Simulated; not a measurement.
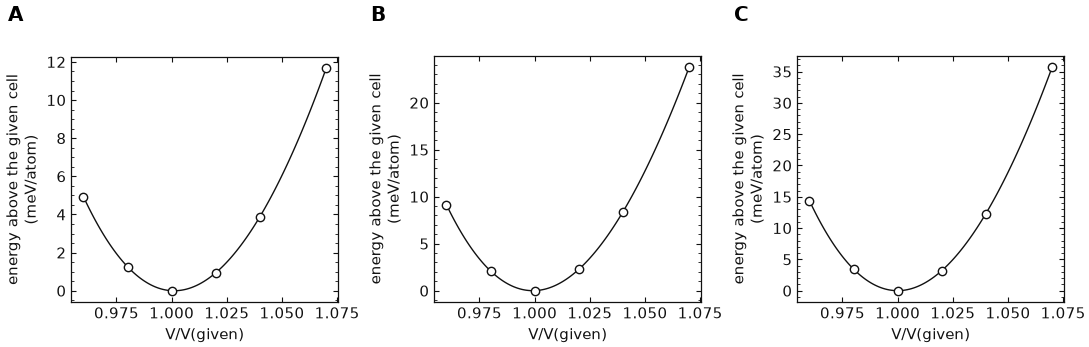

Each panel shows the energy above the given cell against V/V(given) for one of these solids: LaAlGe, I4_1md (No. 109), 23.6 Å³/atom; LaH₃, I4/mmm (No. 139), 10.8 Å³/atom; Sb₂Ru, Pnnm (No. 58), 21.5 Å³/atom.

Computed with an electronic-structure code: plane-wave density functional theory, PAW datasets, Gaussian smearing 0.05 eV: equation of state, the given cell scaled in volume with shape and atoms relaxed at each volume (as far as symmetry leaves them free); third-order Birch-Murnaghan fit. Level: r2SCAN, no spin polarisation.

Which panel belongs to which solid?

Answer. A is LaH₃ (energy above the given cell from 0.00 meV/atom to 11.66 meV/atom, V0 10.81 Å³/atom, B0 81.1 GPa); B is LaAlGe (energy above the given cell from 0.00 meV/atom to 23.76 meV/atom, V0 23.56 Å³/atom, B0 74.3 GPa); C is Sb₂Ru (energy above the given cell from 0.00 meV/atom to 35.69 meV/atom, V0 21.5 Å³/atom, B0 124 GPa).

Cost: 18 of the runs behind this (inputs of 4 to 6 atoms) needed 5.9 to 75 s of wall time each (median 52 s), on 4 threads of Arm Neoverse V2 or Intel Xeon 6975P-C (Granite Rapids). The hosts were shared with other jobs. The program was a development build.
